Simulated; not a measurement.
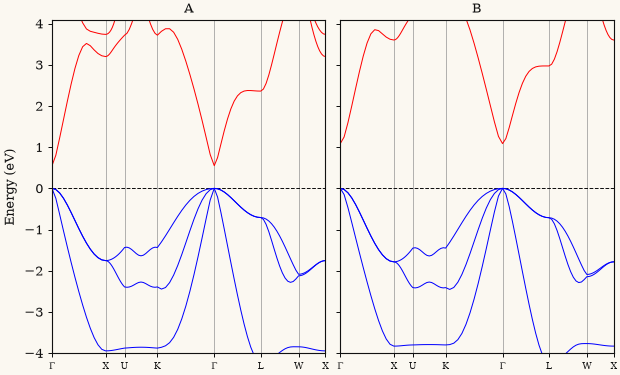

Band structures of two compounds with space group F-43m and 2 atoms in the cell that differ in one element, each in its own cell. Zero is the valence-band top, or the Fermi level for a metal. Method: DFT, PBE, PAW with the program's default frozen-core files, scalar-relativistic, no spin polarisation.

**Which panel is which compound? They are CdS and CdSe.**

A is CdSe; B is CdS. Gaps along the path: CdS 1.09 eV (direct), at 25.5 Å³ per atom; CdSe 0.55 eV (direct), at 28.9 Å³ per atom. Going from S to the heavier Se narrows the gap by 0.54 eV.

Of two timed runs behind this, the shorter took 14 s of wall time and the longer 26 s, on one thread of Arm Neoverse V1 or Intel Xeon 6975P-C (Granite Rapids). Shared hosts; development build.
